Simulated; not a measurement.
A periodic structure is given below.

```
CELL_PARAMETERS angstrom
6.48619 0.00000 0.00000
0.00000 6.48619 0.00000
0.00000 0.00000 6.48619
ATOMIC_POSITIONS crystal
Sn 0.25000 0.25000 0.75000
Sn 0.25000 0.75000 0.75000
Pt 0.00000 0.00000 0.00000
Sn 0.25000 0.75000 0.25000
Sn 0.25000 0.25000 0.25000
Pt 0.00000 0.50000 0.50000
Sn 0.75000 0.25000 0.25000
Sn 0.75000 0.75000 0.25000
Pt 0.50000 0.00000 0.50000
Sn 0.75000 0.75000 0.75000
Sn 0.75000 0.25000 0.75000
Pt 0.50000 0.50000 0.00000
```

Q: What would you see if this were drawn?

A: The formula is Sn₂Pt. It belongs to space group Fm-3m (No. 225) and has a face-centred cubic lattice. In terms of structure types, this is fluorite (CaF₂ type). Cell content 8 Sn, 4 Pt; Z = 4. The neighbours of Sn are four Pt in a tetrahedral arrangement at 2.81 Å. The Pt atoms are each bonded to eight Sn in a cubic arrangement at 2.81 Å. The bonds build a three-dimensional framework.

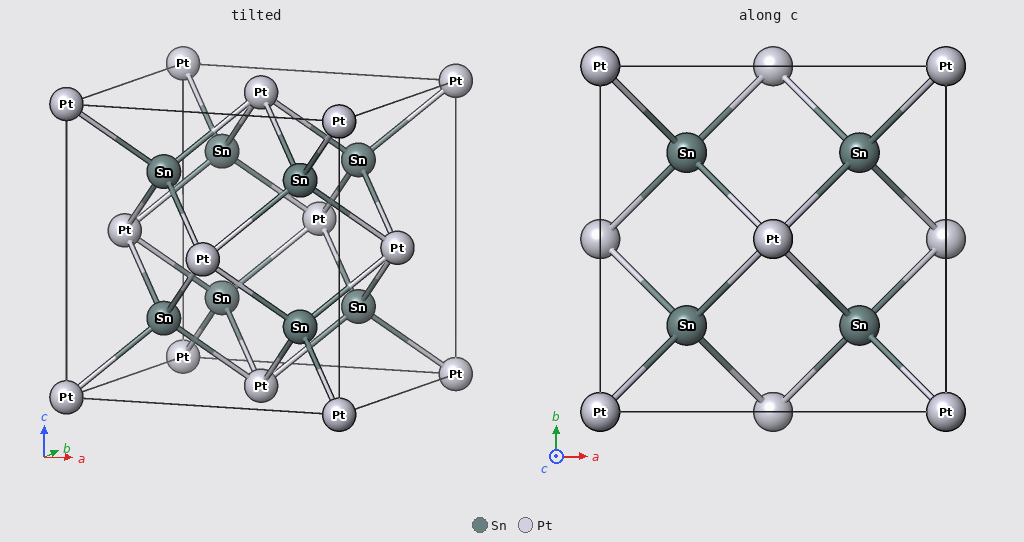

Structure drawing (ball-and-stick), viewed slightly off an axis and along the c axis. The edges of the conventional unit cell are marked. Colours: tin teal, platinum light grey.

The initial geometry was a structure listed in the Materials Project. Earlier steps of the study may have refined or changed the cell and positions. The program was used for an electronic-structure calculation on it.

The run behind this (3 atoms in its input) took 36 s (wall time) on one thread (processor not recorded). The program was a development build.
